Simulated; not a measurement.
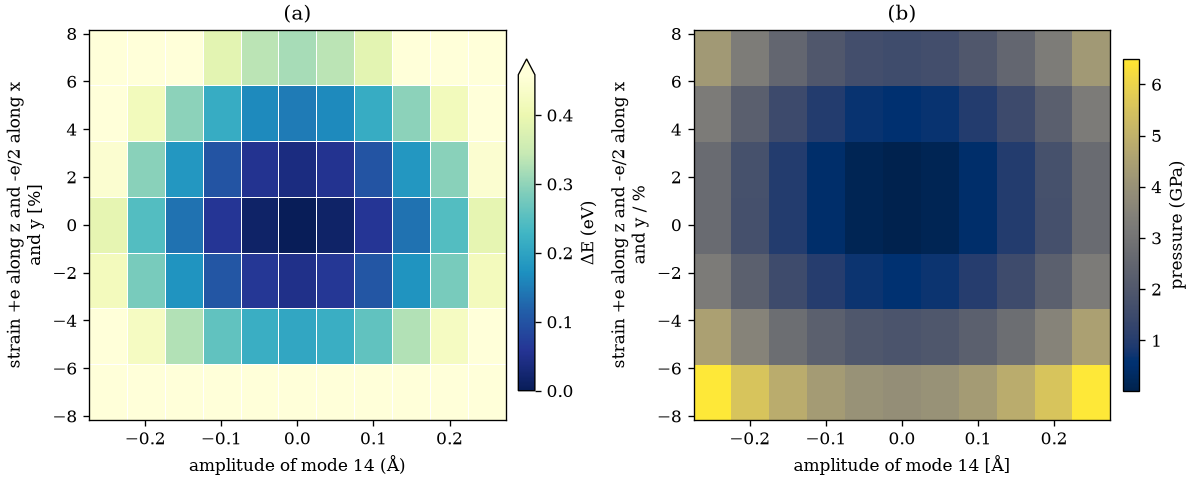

Al3Pt2 (P-3m1, No. 164; 5 atoms in the cell). The energy is mapped over a normal mode and a strain (zone-centre modes of the 5-atom cell of this scan) (x along [1 0 0], y along [1 2 0], z along [0 0 1] of the conventional cell). The first coordinate is: amplitude of mode 14 (336 cm⁻¹), largest displacement in the unstrained cell; the second: strain +e along z and -e/2 along x and y. Nothing is relaxed (the pattern is fixed in fractional coordinates). The scan uses an 11 × 7 grid; 42 points were computed and 35 follow by symmetry. Points are written as (first, second). Energies: eV per cell, counted from the lowest grid point. These are results of an electronic-structure code, DFT PBEsol, scalar-relativistic, plane waves, PAW, not measurements. Settings: cutoff 420 eV, k-mesh 12×12×8 in the order of the run's cell vectors, gaussian smearing 0.15 eV, no spin polarisation.

Panel (a) is the energy; panel (b) is the computed pressure, in GPa.

The picture shows one coloured cell a grid point, one colour for all values above the top of the scale.

How does the pressure vary over the map, and what is it at the lowest grid point?

Answer. It runs from 0.0 GPa at (0.000 Å, 0.00 %) to 6.5 GPa at (−0.249 Å, −7.00 %). At the lowest grid point, (0.000 Å, 0.00 %), it is 0.0 GPa.

| second ↓, first → | −0.249 | −0.199 | −0.149 | −0.100 | −0.050 | 0.000 | 0.050 | 0.100 | 0.149 | 0.199 | 0.249 |
| --- | --- | --- | --- | --- | --- | --- | --- | --- | --- | --- | --- |
| 7.00 | 4.2 | 3.3 | 2.5 | 2.0 | 1.6 | 1.5 | 1.6 | 2.0 | 2.5 | 3.3 | 4.2 |
| 4.67 | 3.2 | 2.3 | 1.5 | 1.0 | 0.7 | 0.5 | 0.7 | 1.0 | 1.5 | 2.3 | 3.2 |
| 2.33 | 2.7 | 1.7 | 1.0 | 0.4 | 0.1 | 0.0 | 0.1 | 0.4 | 1.0 | 1.7 | 2.7 |
| 0.00 | 2.7 | 1.7 | 1.0 | 0.4 | 0.1 | 0.0 | 0.1 | 0.4 | 1.0 | 1.7 | 2.7 |
| −2.33 | 3.2 | 2.3 | 1.5 | 1.0 | 0.7 | 0.6 | 0.7 | 1.0 | 1.5 | 2.3 | 3.2 |
| −4.67 | 4.5 | 3.5 | 2.8 | 2.3 | 2.0 | 1.9 | 2.0 | 2.3 | 2.8 | 3.5 | 4.5 |
| −7.00 | 6.5 | 5.6 | 4.8 | 4.3 | 4.0 | 3.9 | 4.0 | 4.3 | 4.8 | 5.6 | 6.5 |

Timing: the run behind this (5 atoms in its input) needed 9.6 min (wall time) on 4 threads of Arm Neoverse V2. Command: `dft run input.yaml --threads 4 --pin off --max-ram 8192MiB --backend cpu --events-out ev --progress --plain --runs-dir out`. The host was shared, so the time is rough. The program was a development build.
